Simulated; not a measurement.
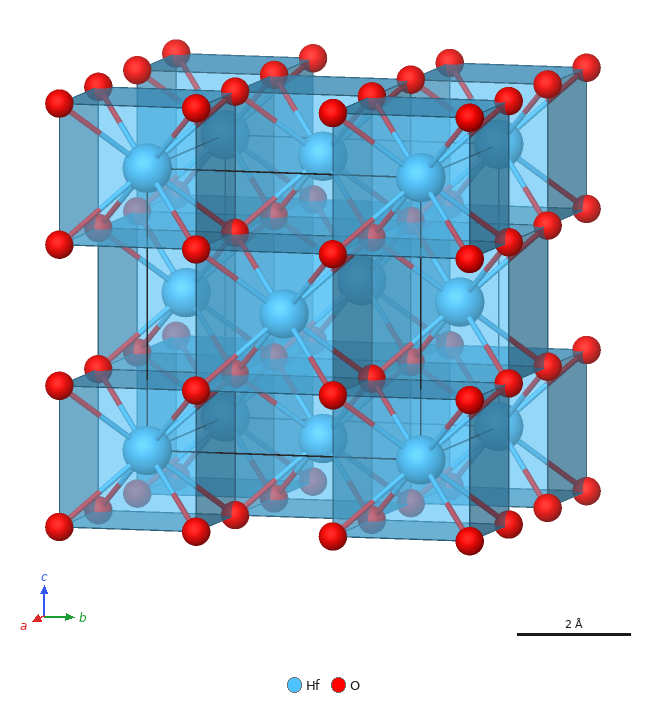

Figure 1. The structure as given in the input (polyhedral view of the cell 4 times as large as that of the calculation, set on its symmetry axes, seen slightly off an axis; polyhedra are completed across the faces of the cell).

## HfO2: geometry relaxation

The run: geometry relaxation of HfO2 (Fm-3m, 3 atoms in the cell). Method and program: DFT PBEsol, scalar-relativistic, plane waves, PAW, no spin polarisation.

The structure derives from an entry of the Crystallography Open Database.

## Log
```
Engine: dft, aarch64-unknown-linux-gnu
Pseudopotentials: kind: paw
Pseudopotential: Hf, paw, valence charge 26, recommended cutoff 420 eV (normal), Hf.paw
Pseudopotential: O, paw, valence charge 6, recommended cutoff 420 eV (normal), O.paw
Functional definition: PBEsol
  exchange = pbesol_x
  correlation = pbesol_c
Crystal: 3 atoms, lattice volume = 32.140 Å³
Basis set: ecut = 420 eV, 609 PW (Γ), exchange–correlation on 48×48×48 points (8 copies of the dense FFT grid, shifted against one another)
Bands: 23, of which v1, the nominal top of the filled ones, is band 19 counted from 1 (18 counted from 0)
Symmetry: 48 space group operations
Space group: Fm-3m (ITA 225), of the structure as read, at distance tolerance 3.2e-5 Å
k-points: 29 of 512
Non-local potential: Hf, projectors of the file, l = 0: 3, l = 1: 2, l = 2: 2, l = 3: 3
Non-local potential: O, projectors of the file, l = 0: 2, l = 1: 2, l = 2: 1
PAW form: soft (Blöchl's): semilocal exchange-correlation on the pseudo side does not see the compensation charge
PAW frozen core: Hf, regenerated for the run's functional, and the local potential with it (the file was generated under x = pbe(κ = 0.804, μ = 0.2195149727645171), c = pbe(β = 0.06672455060314922))
PAW frozen core: O, regenerated for the run's functional, and the local potential with it (the file was generated under x = pbe(κ = 0.804, μ = 0.2195149727645171), c = pbe(β = 0.06672455060314922))
PAW one-centre angular grid: Hf, 590 points (default); XC on 64 Gauss nodes
PAW one-centre angular grid: O, 110 points (default); XC on 64 Gauss nodes
Initial density: superposition of atomic densities (neutral atoms: chi_scale 0, normalization atom), corrected by the library's trained network
Initial wavefunctions: pseudopotential atomic-orbital guess
Functional: x = pbesol(κ = 0.804, μ = 0.12345679012345678), c = pbesol(β = 0.046)
SCF iter   1: F=—  HF=-16725.091987 eV  |F-HF|=—  |Δ(HF+E_count)|=         —  Δρ=1.70e-2  dr2=7.31e-2  ethr=1.77e-3  ⟨swp⟩=5.1  Hψ=2497  notcnv=0
preconditioner: auto → none  [insulator: Δε(μ)=3.488 eV  Ē_g=18.190 eV  σ=0.020 eV  W_gap=1.00  n_scr=14 (ndim 8)  ℏωp=39.3 eV  f_vac=0.061  D(μ)=0.00/eV (n_scr^D=0)  ε∞_Penn≈5.7]
SCF iter   2: F=—  HF=-16725.080775 eV  |F-HF|=—  |Δ(HF+E_count)|=   1.12e-2  Δρ=1.03e-2  dr2=2.76e-2  ethr=1.92e-4  ⟨swp⟩=2.0  Hψ=1448  notcnv=0
SCF iter   3: F=—  HF=-16725.073241 eV  |F-HF|=—  |Δ(HF+E_count)|=   7.53e-3  Δρ=1.33e-3  dr2=2.35e-4  ethr=7.27e-5  ⟨swp⟩=2.0  Hψ=1182  notcnv=0
SCF iter   4: F=—  HF=-16725.073335 eV  |F-HF|=—  |Δ(HF+E_count)|=   9.46e-5  Δρ=5.36e-4  dr2=2.80e-5  ethr=6.18e-7  ⟨swp⟩=2.6  Hψ=1221  notcnv=0
SCF iter   5: F=—  HF=-16725.073326 eV  |F-HF|=—  |Δ(HF+E_count)|=   9.62e-6  Δρ=1.21e-4  dr2=1.46e-6  ethr=7.36e-8  ⟨swp⟩=2.6  Hψ=1230  notcnv=0
SCF iter   6: F=-16725.073328 eV  HF=-16725.073328 eV  |F-HF|=3.15e-9  |Δ(HF+E_count)|=   2.02e-6  Δρ=7.60e-6  dr2=8.94e-9  ethr=2.63e-10  ⟨swp⟩=5.8  Hψ=3244  notcnv=0
SCF 1 converged in 6 iterations: F = -16725.073328 eV  dr2 = 8.94e-9
  greatest PAW one-centre occupation: 0.999 electrons in one spin orbital (limit 2), on the Hf atom at site 0 (counted from 0), in its partial waves of l = 3
relax step   1: F+E_penalty+E_count = -16725.07332761 eV  Δ(F+E_penalty+E_count) = +0.000e0 eV  max|allowed force component| = 2.891e-18 eV/Å  Δτ_max = 0.0000 Å  P = -0.504 GPa  Ω = 32.140 Å³  (6 SCF iters, dr2 threshold 1.00e-7 eV, accepted)
Crystal: 3 atoms, lattice volume = 32.069 Å³
Initial density: handed on by an earlier stage of this run
Initial wavefunctions: those handed on with the density
iter 1 solved again at ethr=8.69e-8 eV; its pass at ethr=3.10e-3 eV (dr2=3.30e-5 eV) is discarded
SCF iter   1: F=—  HF=-16725.073879 eV  |F-HF|=—  |Δ(HF+E_count)|=         —  Δρ=2.99e-4  dr2=2.48e-5  ethr=8.69e-8  ⟨swp⟩=2.0  Hψ=3438  notcnv=0
preconditioner: auto → none  [insulator: Δε(μ)=3.690 eV  Ē_g=18.259 eV  σ=0.020 eV  W_gap=1.00  n_scr=14 (ndim 8)  ℏωp=39.3 eV  f_vac=0.061  D(μ)=0.00/eV (n_scr^D=0)  ε∞_Penn≈5.6]
SCF iter   2: F=—  HF=-16725.073839 eV  |F-HF|=—  |Δ(HF+E_count)|=   3.95e-5  Δρ=1.14e-4  dr2=4.13e-6  ethr=6.52e-8  ⟨swp⟩=2.0  Hψ=1102  notcnv=0
SCF iter   3: F=—  HF=-16725.073839 eV  |F-HF|=—  |Δ(HF+E_count)|=   6.71e-7  Δρ=6.84e-5  dr2=1.28e-6  ethr=1.09e-8  ⟨swp⟩=2.0  Hψ=1064  notcnv=0
SCF iter   4: F=-16725.073838 eV  HF=-16725.073838 eV  |F-HF|=2.05e-8  |Δ(HF+E_count)|=   2.13e-7  Δρ=1.47e-5  dr2=3.47e-8  ethr=7.89e-10  ⟨swp⟩=3.1  Hψ=2849  notcnv=0
SCF 2 converged in 4 iterations: F = -16725.073838 eV  dr2 = 3.47e-8
relax step   2: F+E_penalty+E_count = -16725.07383840 eV  Δ(F+E_penalty+E_count) = -5.108e-4 eV  max|allowed force component| = 9.252e-18 eV/Å  Δτ_max = 0.0000 Å  P = +0.094 GPa  Ω = 32.069 Å³  energy of the carried Pulay correction = +4.207e-4 eV  (4 SCF iters, dr2 threshold 3.00e-7 eV, accepted)
Crystal: 3 atoms, lattice volume = 32.080 Å³
iter 1 solved again at ethr=2.12e-9 eV; its pass at ethr=3.10e-3 eV (dr2=8.04e-7 eV) is discarded
SCF iter   1: F=—  HF=-16725.073809 eV  |F-HF|=—  |Δ(HF+E_count)|=         —  Δρ=5.31e-5  dr2=6.20e-7  ethr=2.12e-9  ⟨swp⟩=2.0  Hψ=3441  notcnv=0
preconditioner: auto → none  [insulator: Δε(μ)=3.688 eV  Ē_g=18.255 eV  σ=0.020 eV  W_gap=1.00  n_scr=14 (ndim 8)  ℏωp=39.3 eV  f_vac=0.061  D(μ)=0.00/eV (n_scr^D=0)  ε∞_Penn≈5.6]
SCF iter   2: F=—  HF=-16725.073775 eV  |F-HF|=—  |Δ(HF+E_count)|=   3.32e-5  Δρ=1.81e-5  dr2=1.19e-7  ethr=1.63e-9  ⟨swp⟩=2.0  Hψ=1102  notcnv=0
SCF iter   3: F=—  HF=-16725.073775 eV  |F-HF|=—  |Δ(HF+E_count)|=   3.06e-8  Δρ=1.01e-5  dr2=2.32e-8  ethr=3.14e-10  ⟨swp⟩=2.1  Hψ=1097  notcnv=0
SCF iter   4: F=-16725.073775 eV  HF=-16725.073775 eV  |F-HF|=1.47e-9  |Δ(HF+E_count)|=   6.63e-9  Δρ=2.99e-6  dr2=2.15e-9  ethr=5.83e-11  ⟨swp⟩=4.1  Hψ=2307  notcnv=0
SCF 3 converged in 4 iterations: F = -16725.073775 eV  dr2 = 2.15e-9
relax step   3: F+E_penalty+E_count = -16725.07377539 eV  Δ(F+E_penalty+E_count) = +6.300e-5 eV  max|allowed force component| = 1.349e-17 eV/Å  Δτ_max = 0.0000 Å  P = -0.001 GPa  Ω = 32.080 Å³  energy of the carried Pulay correction = +3.545e-4 eV  (4 SCF iters, dr2 threshold 2.22e-8 eV, accepted)
Initial wavefunctions: pseudopotential atomic-orbital guess (no wavefunctions were taken with the density)
iter 1 solved again at ethr=2.68e-8 eV; its pass at ethr=3.10e-3 eV (dr2=1.02e-5 eV) is discarded
SCF iter   1: F=—  HF=-16725.073287 eV  |F-HF|=—  |Δ(HF+E_count)|=         —  Δρ=2.84e-5  dr2=3.97e-8  ethr=2.68e-8  ⟨swp⟩=3.4  Hψ=4568  notcnv=0
preconditioner: auto → none  [insulator: Δε(μ)=3.688 eV  Ē_g=18.256 eV  σ=0.020 eV  W_gap=1.00  n_scr=14 (ndim 8)  ℏωp=39.3 eV  f_vac=0.061  D(μ)=0.00/eV (n_scr^D=0)  ε∞_Penn≈5.6]
SCF iter   2: F=—  HF=-16725.073255 eV  |F-HF|=—  |Δ(HF+E_count)|=   3.25e-5  Δρ=1.36e-5  dr2=1.30e-8  ethr=1.04e-10  ⟨swp⟩=2.2  Hψ=1246  notcnv=0
SCF iter   3: F=—  HF=-16725.073255 eV  |F-HF|=—  |Δ(HF+E_count)|=   8.01e-9  Δρ=6.61e-6  dr2=3.58e-9  ethr=3.42e-11  ⟨swp⟩=2.0  Hψ=1119  notcnv=0
SCF iter   4: F=—  HF=-16725.073255 eV  |F-HF|=—  |Δ(HF+E_count)|=   1.38e-9  Δρ=1.50e-6  dr2=3.55e-10  ethr=9.41e-12  ⟨swp⟩=2.0  Hψ=1102  notcnv=0
SCF iter   5: F=-16725.073255 eV  HF=-16725.073255 eV  |F-HF|=1.46e-11  |Δ(HF+E_count)|=    0.00e0  Δρ=2.99e-7  dr2=9.99e-12  ethr=1.00e-12  ⟨swp⟩=4.9  Hψ=3701  notcnv=0
SCF 4 converged in 5 iterations: F = -16725.073255 eV  dr2 = 9.99e-12
relax step   4: F+E_penalty+E_count = -16725.07325497 eV  Δ(F+E_penalty+E_count) = +5.204e-4 eV  max|allowed force component| = 9.637e-18 eV/Å  Δτ_max = 0.0000 Å  P = -0.021 GPa  Ω = 32.080 Å³  stress off target by 2.05e-2 GPa  SCF on the basis re-selected at this cell (its energy is not comparable with the rows above)  (5 SCF iters)
```

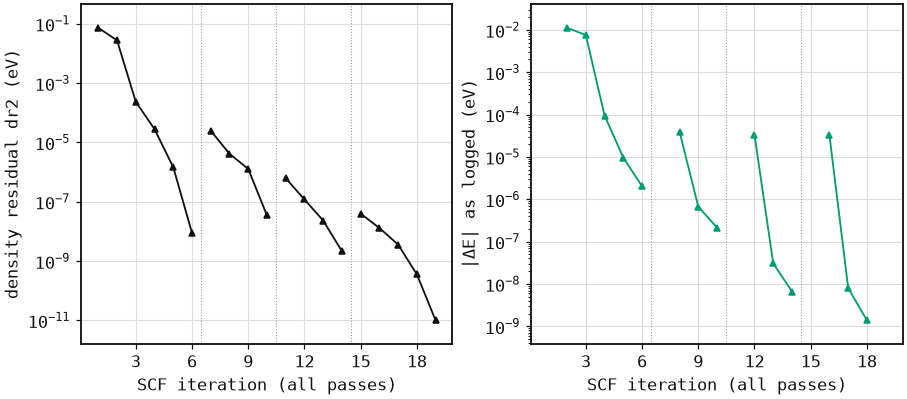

Figure 2. Convergence of the self-consistent field: density residual dr2 and size of the energy change against the SCF iteration. The dotted lines part the SCF passes of the relaxation: geometry steps, rejected trials and re-solves on a re-selected basis. The passes take 6, 4, 4 and 5 iterations.

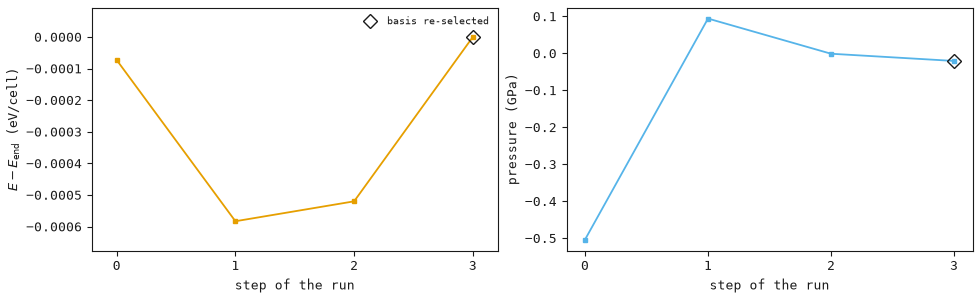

Figure 3. Progress of the relaxation, step by step (the first geometry is step 0 here and step 1 in the log). Over 2 geometry steps the energy falls by 0.4 meV per cell of the calculation. All forces vanish by symmetry, so only the cell relaxes. The pressure goes from −0.50 to −0.02 GPa. The atoms keep their places relative to the cell (all moves are under 0.005 Å). A last SCF at the same geometry on a re-selected plane-wave basis shifts the energy by +0.5 meV per cell of the calculation.

```
basis re-selected at this cell: Δ(F+E_penalty+E_count) = +5.204e-4 eV, ΔP = -0.020 GPa vs the last step (what re-selecting the basis moved, of the pressure what is left beyond the Pulay correction that the steps carried, after the strain that the cell walked since its last selection, with what the two solves' SCF thresholds leave and, on support functions, any second-order correction that the steps lacked; it is no measure of the basis error at this ecutwfc). This SCF's stress stands 2.05e-2 GPa from its target on what of the cell is left free (relax.cell.stress_tol is 5.00e-2 GPa) and its largest allowed force component is 9.64e-18 eV/Å (relax.f_tol is 5.00e-3 eV/Å): within both
SCF converged after 5 iterations
Free energy (F): -16725.073255 eV
Harris-Foulkes:  -16725.073255 eV  (|F-HF|=1.46e-11)
Internal energy: -16725.073255 eV  (E = F + TS)
E sigma→0 (E₀):  -16725.073255 eV
Fermi energy:    18.069484 eV
--- Per-component energies (eV) ---
  E_band       = 61.627984
  E_kinetic    = 771.859626
  E_local      = -5694.511138  (includes V_loc(G=0)·N_el)
  E_nonlocal   = -1140.845907
  E_hartree    = 2613.489493
  E_xc         = -443.741677
  E_vxc        = -453.546851  (∫ρ·V_xc dr)
  E_paw        = -7111.017926  (= ΣΔE_a)
  E_vpaw       = 1351.688140  (= ΣTr[D̂ρ^β])
  E_aug_tail   = 0.004965  (compensation charges beyond the density's cutoff)
  E_ewald      = -5721.632360
  E_core_change = 1.321667  (= ΣΔE_core)
  E_smearing   = -0.000000  (= −TS)
  E_closure    = 0.000000  (closes the sum)
  Σ components = -16725.073255   (vs F -16725.073255, Δ=0.00e0)
--- Forces (eV/Å), atoms counted from 1 ---
  atom   1  Hf    -0.00000000     0.00000000     0.00000000
  atom   2  O     -0.00000000     0.00000000     0.00000000
  atom   3  O      0.00000000    -0.00000000    -0.00000000
  max |Σ_I F_I| component: 2.31e-18 eV/Å
--- Stress (GPa, compression-positive) ---
       -0.020509      -0.000000      -0.000000
       -0.000000      -0.020509      -0.000000
       -0.000000      -0.000000      -0.020509
  P = ⅓ Tr σ = -0.0205 GPa (-0.205 kbar)
--- Band table (eV; the first three rows and the last of 29) ---
  k-point 0: bands = ["-44.6835", "-13.2422", "-13.2422", "-13.2422", "-2.6057", "0.3790", "5.4229", "5.4229", "5.4229", "5.4942", "5.4942", "5.4942", "5.7155", "10.6728", "10.6728", "10.6728", "15.5920", "15.5920", "15.5920", "20.0319", "20.0319", "21.9368", "26.8349"]
  k-point 1: bands = ["-44.6812", "-13.3184", "-13.2504", "-13.2504", "-2.3871", "0.2277", "5.4265", "5.4265", "5.4270", "5.4878", "5.4878", "5.4944", "5.6638", "10.8315", "10.8315", "11.1258", "15.1201", "15.2898", "15.2898", "20.3389", "20.3389", "22.5513", "26.0888"]
  k-point 2: bands = ["-44.6756", "-13.4943", "-13.2701", "-13.2701", "-1.8737", "-0.0762", "5.4334", "5.4334", "5.4400", "5.4755", "5.4755", "5.4948", "5.5750", "11.2176", "11.2176", "12.1545", "14.1851", "14.7506", "14.7506", "20.7931", "20.7931", "23.1922", "25.5225"]
  k-point 28: bands = ["-44.6626", "-13.5714", "-13.5714", "-13.3825", "-0.5675", "-0.5675", "5.4482", "5.4519", "5.4562", "5.4589", "5.4589", "5.4851", "5.4851", "10.7745", "10.9619", "13.5678", "13.5678", "14.7368", "16.0108", "20.9960", "21.3621", "23.3890", "23.3890"]
--- Relaxed structure (3 steps of the walk, 3 accepted, 1 SCFs on fresh bases) ---
  F+E_penalty+E_count = -16725.07325497 eV   max|allowed force component| = 9.637e-18 eV/Å   (the final SCF, on the basis selected at the relaxed cell)
  cell:  # Å, volume = 32.0805 Å³
    - [7.32459729728741e-35, 2.5219532035428607, 2.5219532035428607]
    - [2.5219532035428607, -1.019074406579118e-34, 2.5219532035428607]
    - [2.5219532035428607, 2.5219532035428607, -1.305689083429495e-34]
  atoms:
    - { symbol: Hf, position: [4.537699435456849e-35, -3.950974360172393e-35, -1.1900126085868221e-35] }
    - { symbol: O, position: [0.25, 0.25, 0.25] }
    - { symbol: O, position: [0.75, 0.75, 0.75] }
```

## Trajectory as extended XYZ (Å, eV, eV/Å), 4 frames, from step=1 to step=4
```
3
Lattice="0.0000 2.5235 2.5235 2.5235 0.0000 2.5235 2.5235 2.5235 0.0000" Properties=species:S:1:pos:R:3:forces:R:3 step=1 energy=-16725.07333 pressure_GPa=-0.50
Hf    0.0000    0.0000    0.0000    0.0000   0.0000   0.0000
O     1.2617    1.2617    1.2617    0.0000   0.0000   0.0000
O     3.7852    3.7852    3.7852    0.0000   0.0000   0.0000
3
Lattice="0.0000 2.5217 2.5217 2.5217 0.0000 2.5217 2.5217 2.5217 0.0000" Properties=species:S:1:pos:R:3:forces:R:3 step=2 energy=-16725.07384 pressure_GPa=0.09
Hf    0.0000    0.0000    0.0000    0.0000   0.0000   0.0000
O     1.2608    1.2608    1.2608    0.0000   0.0000   0.0000
O     3.7825    3.7825    3.7825    0.0000   0.0000   0.0000
3
Lattice="0.0000 2.5220 2.5220 2.5220 0.0000 2.5220 2.5220 2.5220 0.0000" Properties=species:S:1:pos:R:3:forces:R:3 step=3 energy=-16725.07378 pressure_GPa=-0.00
Hf    0.0000    0.0000    0.0000    0.0000   0.0000   0.0000
O     1.2610    1.2610    1.2610    0.0000   0.0000   0.0000
O     3.7829    3.7829    3.7829    0.0000   0.0000   0.0000
3
Lattice="0.0000 2.5220 2.5220 2.5220 0.0000 2.5220 2.5220 2.5220 0.0000" Properties=species:S:1:pos:R:3:forces:R:3 step=4 energy=-16725.07325 pressure_GPa=-0.02
Hf    0.0000    0.0000    0.0000    0.0000   0.0000   0.0000
O     1.2610    1.2610    1.2610    0.0000   0.0000   0.0000
O     3.7829    3.7829    3.7829    0.0000   0.0000   0.0000
```

This output came from the following input.

## Input
```yaml
crystal:
  lattice:
    - [0.0, 2.5234995102, 2.5234995102]
    - [2.5234995102, 0.0, 2.5234995102]
    - [2.5234995102, 2.5234995102, 0.0]
  atoms:
    - { symbol: Hf, position: [0.0, 0.0, 0.0] }
    - { symbol: O, position: [0.25, 0.25, 0.25] }
    - { symbol: O, position: [0.75, 0.75, 0.75] }
basis:
  ecutwfc: 420
kpoints:
  mp_grid: { grid: [8, 8, 8] }
hamiltonian:
  xc: pbesol
scf:
  occupations: { method: gaussian, width: 0.02 }
output:
  forces: true
  stress: true
  eigenvalues: true
relax:
  adjacent_minimum: "off"
  f_tol: 0.005
  max_steps: 80
  cell: { stress_tol: 0.05 }
```

Launched with:
```bash
dft run input.yaml --threads 4 --pin off --max-ram 10240MiB --backend cpu --events-out ev --progress --plain --runs-dir out
```

## Results in brief

| quantity | value |
| --- | --- |
| outcome | converged |
| space group (tolerance 0.01 Å) | Fm-3m (225) |
| electrons treated | 38 |
| free energy | −16725.0733 eV |
| Fermi energy | 18.069 eV |
| gap on the k-point mesh | 3.69 eV |
| pressure | −0.02 GPa |
| final volume | 32.08 Å³ |
| largest force (length of the vector) at the end | under 0.001 eV/Å |
| final cell | a = 3.567 Å, b = 3.567 Å, c = 3.567 Å, α = 60.00°, β = 60.00°, γ = 60.00° |
| hardware | 4 threads of Arm Neoverse V2, 24 GiB of memory available, shared host |
| wall time | 1.6 s (CPU time 4.6 s) |
| peak memory | 0.32 GiB |

Spin–orbit coupling is left out, which matters for Hf.
